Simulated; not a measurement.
Sr2IN and related structures: several calculations on one system

Part 1: Relaxation

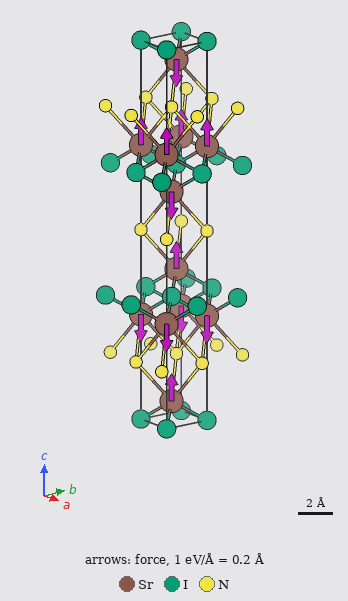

Starting geometry of solid Sr₂IN (set up in R-3m) (coarse preliminary run) with the computed forces as purple arrows. A ball-and-stick model of the conventional cell (3 times the calculation's cell), seen slightly off an axis. Lengths and directions refer to the drawn axes.

All numbers below come from DFT PBE+D3(BJ), scalar-relativistic, plane waves, PAW. Settings: plane-wave cutoff 420 eV; k-point mesh 6 × 6 × 6; occupations gaussian; smearing width 0.1 eV; no spin polarisation; cell and atoms relaxed; force threshold 0.05 eV/Å; at most 80 steps.

What follows when this structure is relaxed?

It isn't relaxed: the largest force vector, on Sr atoms, is 8.60 eV/Å. The atoms end up moving mostly along the starting forces (cosine between the two patterns 1.00). The largest moves relative to the cell, 1.22 Å, are those of Sr atoms. I and N stay in place. Cell: a = b 4.010 → 3.974 Å (−0.9 %), c 23.114 → 23.087 Å (−0.1 %). Volume −1.9 %. Some distances before and after: Sr–Sr 5.576 → 3.492 Å, Sr–Sr 3.505 → 5.559 Å, N–Sr 3.434 → 2.645 Å, I–Sr 2.663 → 3.417 Å. Bond angles that change, for instance: I–Sr–I 97.7° → 71.1°, Sr–I–Sr 82.3° → 108.9°, Sr–I–Sr 97.7° → 71.1°. The space group stays R-3m (No. 166). After 9 accepted moves (10 points after the start) the energy has fallen by 2838 meV per atom. The largest force component goes from 8.6 to 0.0083 eV/Å. Pressure: 24.84 GPa at the start and 0.02 GPa at the end. At 1 point the geometry stayed and the basis and grid were re-selected for the new cell (energy shift of 0.3 meV per atom at most each time). The run took about 50 core-seconds on a shared host.

Part 2: Relaxation

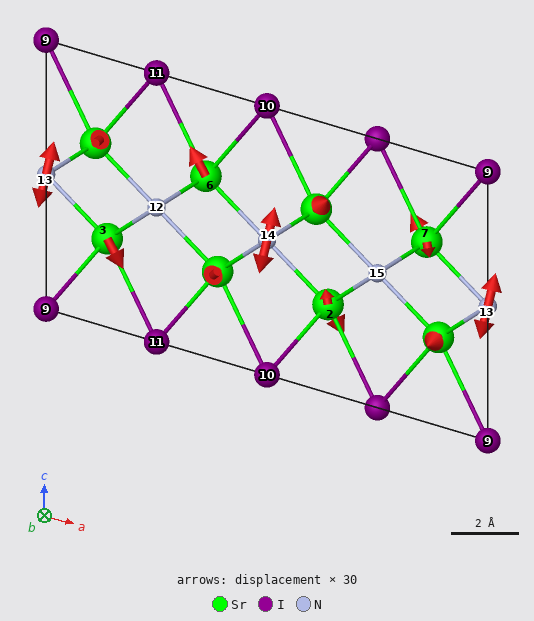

A relaxation of a defect cell of composition Sr₈I₃N₄. The starting structure is drawn; red arrows show the displacements, magnified 30 times.

The picture is a ball-and-stick view of the conventional cell (2 times the calculation's cell), seen along the b axis. Lengths and directions refer to the drawn axes.

Case: I vacancy, atoms relaxed.

Theory: DFT PBE+D3(BJ), scalar-relativistic, plane waves, PAW. (plane-wave cutoff 420 eV; k-point mesh 4 × 4 × 4; occupations gaussian; smearing width 0.05 eV; no spin polarisation; atoms relaxed in a fixed cell; force threshold 0.02 eV/Å; at most 50 steps)

**What happened in the run?**

The largest moves, 0.034 Å, are those of Sr and N atoms. By element the largest moves are Sr 0.034 Å, N 0.034 Å. I stays in place. The lattice vectors keep their values. Some distances before and after: Sr–Sr 3.491 → 3.520 Å, N–Sr 2.645 → 2.657 Å, Sr–Sr 3.491 → 3.479 Å, I–Sr 3.418 → 3.426 Å. The energy falls by 17.5 meV per cell of the calculation in 2 accepted moves (3 points after the start). Largest force component: 0.14 eV/Å at the start, 0.016 eV/Å at the end. The line search rejected the trial step at point 1 of the run, counted from 0.

Limits of the set-up: the cell has an odd number of electrons but was run without spin polarisation; the periodic images lie only 7.9 Å apart, so the values are limited by the cell's size.

Part 3: Path

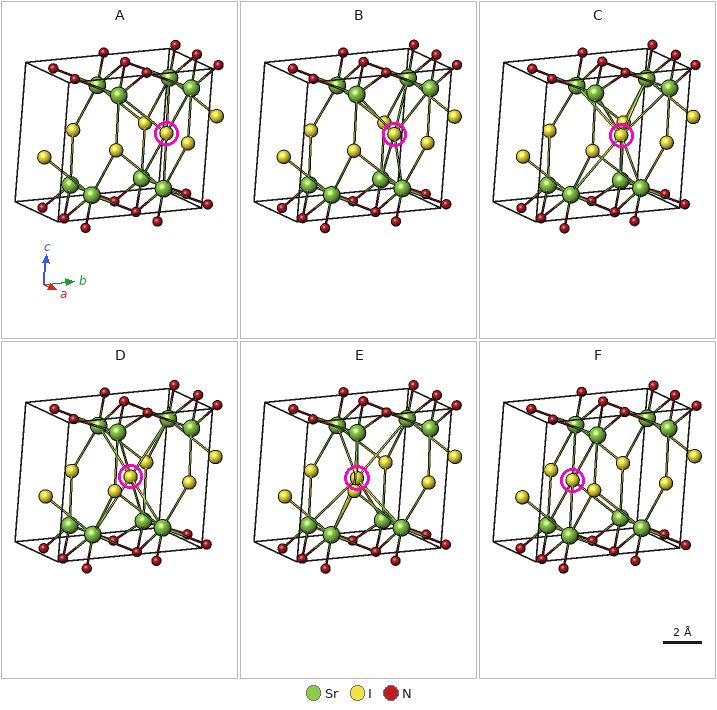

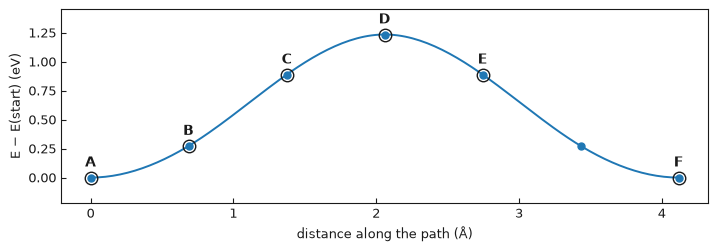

A nudged-elastic-band calculation for a defect cell of composition Sr8I3N4 with an I vacancy (15 atoms in the cell). Images are numbered from 0 (start) to 6 (end). Frames A to F are images 0, 1, 2, 3, 4, 6. The picture is a ball-and-stick view of the reduced simulation cell (origin moved), seen slightly off an axis. The moving atom is ringed, with any periodic copies. Lengths and directions refer to the drawn axes. Bonds to atoms that aren't drawn are left out.

Method: DFT PBE+D3(BJ), scalar-relativistic, plane waves, PAW.

Input file:
```yaml
crystal:
  lattice:
    - [-3.9742350782, -6.8835770767, 0.0]
    - [-7.9484701565, 0.0, 0.0]
    - [-1.9871175391, -1.1472628461, -7.697662096]
  atoms:
    - { symbol: Sr, position: [0.6157336506, 0.6095856082, 0.3275647129] }
    - { symbol: Sr, position: [0.6120168652, 0.1120168652, 0.3309400323] }
    - { symbol: Sr, position: [0.1106018739, 0.6106018739, 0.3259353273] }
    - { symbol: Sr, position: [0.1095856082, 0.1157336506, 0.3275647129] }
    - { symbol: Sr, position: [0.8904143918, 0.8842663494, 0.6724352871] }
    - { symbol: Sr, position: [0.8893981261, 0.3893981261, 0.6740646727] }
    - { symbol: Sr, position: [0.3879831348, 0.8879831348, 0.6690599677] }
    - { symbol: Sr, position: [0.3842663494, 0.3904143918, 0.6724352871] }
    - { symbol: I, position: [0.0, 0.0, 0.0] }
    - { symbol: I, position: [0.5, 0.5, 0.0] }
    - { symbol: I, position: [0.5, 0.0, 0.0] }
    - { symbol: "N", position: [0.7502646452, 0.7497353548, 0.5] }
    - { symbol: "N", position: [0.7494110757, 0.2494110757, 0.5044103977] }
    - { symbol: "N", position: [0.2505889243, 0.7505889243, 0.4955896023] }
    - { symbol: "N", position: [0.2497353548, 0.2502646452, 0.5] }
basis:
  ecutwfc: 420
kpoints:
  mp_grid: { grid: [4, 4, 4] }
hamiltonian:
  xc: pbe
  dispersion: d3bj
scf:
  occupations: { method: gaussian, width: 0.05 }
output:
  forces: true
neb:
  images: 5
  f_tol: 0.05
  max_iterations: 60
  order_check: false
  final_atoms:
    - { symbol: Sr, position: [0.6120168625, 0.6120168625, 0.3309404974] }
    - { symbol: Sr, position: [0.6157337433, 0.1095856644, 0.3275646316] }
    - { symbol: Sr, position: [0.1095856644, 0.6157337433, 0.3275646316] }
    - { symbol: Sr, position: [0.1106020301, 0.1106020301, 0.3259353364] }
    - { symbol: Sr, position: [0.8893979699, 0.8893979699, 0.6740646636] }
    - { symbol: Sr, position: [0.8904143356, 0.3842662567, 0.6724353684] }
    - { symbol: Sr, position: [0.3842662567, 0.8904143356, 0.6724353684] }
    - { symbol: Sr, position: [0.3879831375, 0.3879831375, 0.6690595026] }
    - { symbol: I, position: [0.0, -0.5, 0.0] }
    - { symbol: I, position: [0.5, 0.5, 0.0] }
    - { symbol: I, position: [0.5, 0.0, 0.0] }
    - { symbol: "N", position: [0.7494111453, 0.7494111453, 0.5044102253] }
    - { symbol: "N", position: [0.7502646211, 0.2497353789, 0.5] }
    - { symbol: "N", position: [0.2497353789, 0.7502646211, 0.5] }
    - { symbol: "N", position: [0.2505888547, 0.2505888547, 0.4955897747] }
  climbing: false
```

Launched with:
```bash
dft run input.yaml --threads 4 --pin off --max-ram 9216MiB --backend cpu --events-out ev --progress --plain --runs-dir out
```

Read off the barrier and say what moves.

The barrier is about 1.23 eV in both directions, with image 3 at the top; the ends have the same energy. It is a vacancy jump: a nearby atom moves into the empty site and leaves its own site empty. An I atom travels furthest, 3.97 Å from end to end, along −b, on a straight line. At the highest image its nearest neighbour (Sr) is 3.01 Å away, against 3.41 Å at the start, and the surrounding atoms stand up to 0.34 Å off the mean of their end positions. The band converged in 5 iterations. The largest component of the band force went from 2.6 to 0.036 eV/Å. No image climbed, so unless symmetry puts the highest image on the saddle point, the true maximum along this path can be higher.

Limits of the set-up: the cell has an odd number of electrons but was run without spin polarisation; the periodic images lie only 7.9 Å apart, so the values are limited by the cell's size.
